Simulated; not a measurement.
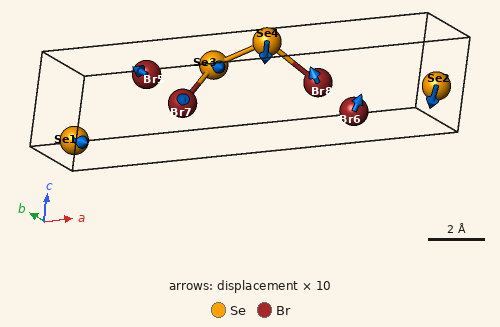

This is a relaxation of a crystal of SeBr (set up in Aea2). The starting structure is drawn; blue arrows show the displacements (the part carried along by the change of the cell is left out), 10 times their true length.

Style: ball-and-stick. Shown: the cell of the calculation, slightly off an axis.

Case: relaxed again at another level of theory.

The calculation used DFT r2SCAN, scalar-relativistic, plane waves, PAW. Settings: plane-wave cutoff 500 eV; k-point mesh 2 × 6 × 6; occupations gaussian; smearing width 0.02 eV; no spin polarisation; cell and atoms relaxed; force threshold 0.02 eV/Å; at most 50 steps.

**Describe the change and its energy.**

The largest moves relative to the cell, 0.10 Å, are those of Se1, Se2, Se3 and Se4. Se2 goes roughly along −c. Largest moves by element: Se 0.10 Å, Br 0.07 Å. The drawn cell changes as follows: a 15.146 → 14.682 Å (−3.1 %), b = c 3.985 → 4.309 Å (+8.1 %), α 106.9° → 104.6°; the volume changes by +14.6 %. Among the contacts that change: Se1–Se2 3.157 → 3.473 Å, Se1–Se2 (another image) 2.317 → 2.248 Å, Se1–Br5 2.441 → 2.399 Å. The space group stays Aea2 (No. 41). Over 10 accepted moves (11 points after the start) the energy falls by 23.9 meV per atom. Largest force component: 0.34 eV/Å at the start, 0.0011 eV/Å at the end. The pressure goes from 0.39 to 0.00 GPa. At 1 point the geometry stayed and the basis and grid were re-selected for the new cell (energy shift of 0.5 meV per atom at most each time).

Run time: the r2SCAN cell relaxation behind this (8 atoms in its input) took 5 min of wall time on 2 threads of Intel Xeon Platinum 8375C (Ice Lake), with a peak memory of 1.1 GiB. Launch command: `dft run input.yaml --threads 2 --pin off --max-ram 5120MiB --backend cpu --events-out ev --progress --plain --runs-dir out`. The host was shared, and the program was a development build.
